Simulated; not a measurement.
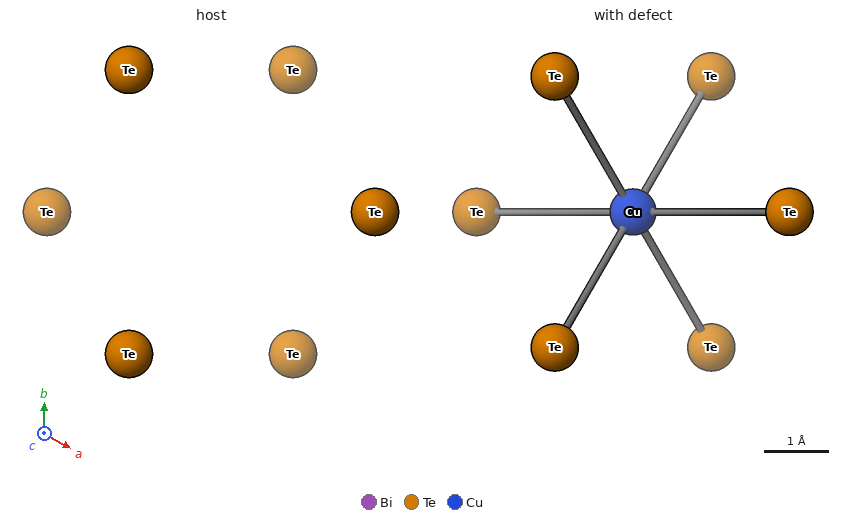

Left: perfect Bi2Te3. Right: the same region with one point defect, after relaxing the atoms in a supercell of 35 sites. The picture is a ball-and-stick view of the atoms within 4.6 Å of one point, in a slice 3.4 Å thick across the line of sight, seen along the c axis.

All numbers below come from DFT PBE, scalar-relativistic, plane waves, PAW. (plane-wave cutoff 420 eV; k-point mesh 2 × 2 × 2; occupations gaussian; smearing width 0.01 eV; collinear spin) The cell is small and the k-mesh coarse, so the numbers are rough. The axes drawn are those of the host's conventional cell.

Which defect is it?

Answer. An extra copper atom is put between the host's atoms (an interstitial).

The charge state of the cell is 0.

What does the relaxation do around it?

Answer. The Cu atom starts with 6 Te at 3.02 Å, 2 Bi at 3.30 Å around its place and ends with 6 Te at 2.91 Å, 2 Bi at 3.46 Å. Of the host's atoms, a bismuth atom moves furthest from its site, by 0.16 Å. Relaxing the atoms from the host's sites lowers the energy by 0.16 eV. At a tolerance of 0.02 Å the relaxed supercell has space group R-3.

Limits of the set-up: without a dispersion correction the spacing of layers or molecules that only dispersion holds together is unreliable.

Wall-clock times, where recorded: PBE single point (35 atoms), 20 s on 4 threads of Intel Xeon 6975P-C (Granite Rapids); PBE relaxation (36 atoms), 8.1 min on 4 threads of Intel Xeon at 2.7 GHz. This isn't a like-for-like benchmark. The machines were shared, so the times are rough. The program was a development build.
